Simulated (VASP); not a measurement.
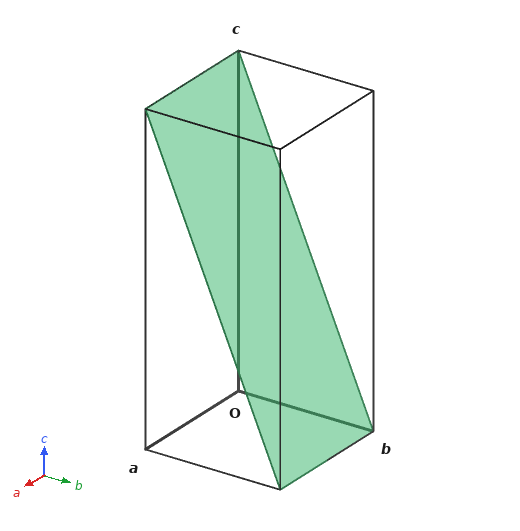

Every member of one family of equally spaced planes, hx + ky + lz = a whole number, that cuts the unit cell is shaded (one member passes through the origin O, touching the cell only at an edge or corner). Crystal: CeCuSb₂, a cell listed in the Materials Project, as set up for an electronic-structure calculation. All values are computed from the atomic coordinates in the standard setting (tolerance 0.002 Å).

a = 4.382 Å, b = 4.382 Å, c = 10.104 Å, α = 90.00°, β = 90.00°, γ = 90.00°.

What are the Miller indices?

(0 1 1); the opposite sign names the same planes. The member next to the origin meets the axes a never, b at 1, c at 1.

What is the spacing?

d = 4.020 Å.

The space group is No. 129, P4/nmm, origin choice 1. How many reflections hkl are equivalent to this one (itself included), and does it occur?

8 reflections are equivalent in the Laue class 4/mmm. The space group allows the reflection.

The PBE single point behind this (8 atoms in its input) took 31 min (wall time) on one MPI rank of Intel Xeon Platinum 8175M (Skylake/Cascade Lake). Command: `mpirun -np 1 vasp_std > vasp.out`. The host was shared with other jobs, which can slow a run.
